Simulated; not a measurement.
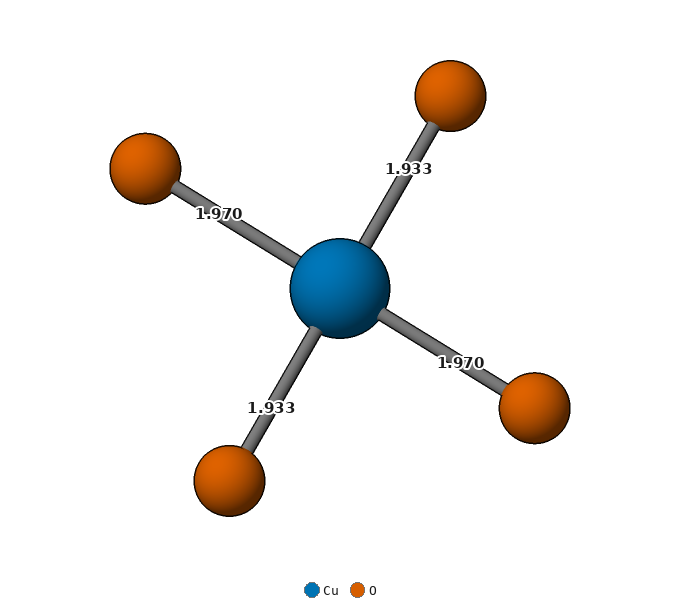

The surroundings of site Cu1 (at 0.250, 0.250, 0.000) in CuO (C2/c, No. 15), with bond lengths in Å.

Origin of the cell: the end point of a relaxation in a fixed cell with DFT PBE+U, scalar-relativistic, plane waves, PAW.

```
Cu O
1.0
     4.68370    0.00000    0.00000
     0.00000    3.42260    0.00000
    -0.85003    0.00000    5.05787
Cu O
4 4
Direct
  0.25000 0.25000 0.00000
  0.25000 0.75000 0.50000
  0.75000 0.75000 0.00000
  0.75000 0.25000 0.50000
  0.50000 0.92755 0.25000
  0.50000 0.07245 0.75000
  0.00000 0.42755 0.25000
  0.00000 0.57245 0.75000
```

Bond valence s = exp((R0 − d)/b), R0 fitted to published crystal structures with b = 0.37 Å; R0 in Å: Cu+–O 1.566; Cu2+–O 1.664.

Q: Which oxidation state of Cu do these bonds support?

A: With the Cu+ parameters the computed sum is 2 × 0.371 + 2 × 0.336 = 1.41. With the Cu2+ parameters the computed sum is 2 × 0.483 + 2 × 0.437 = 1.84. The sum matches its own assumption best for Cu2+, which also balances the formula's charge.

Q: And over the whole structure?

A:
```csv
site,"x, y, z",formal valence,bond-valence sum,difference
Cu1,"0.250, 0.250, 0.000",+2,1.98,-0.02
O1,"0.500, 0.928, 0.250",−2,1.98,-0.02
```

These sums include all anions within 5 Å. The global instability index (root mean square of the differences over all atoms) is 0.02 v.u.: little strain. Cells relaxed with PBE tend to have slightly long bonds, which would lower such sums; a cell held at other lengths needn't follow.

Cost: the PBE+U relaxation behind this (4 atoms in its input) took 2.4 min on one thread of Arm Neoverse V2, with a peak memory of 1.1 GiB. Launch command: `dft run input.yaml --threads 1 --pin off --max-ram 2560MiB --backend cpu --events-out ev --progress --plain --runs-dir out`. The host was shared, so the time is rough. The program was a development build.
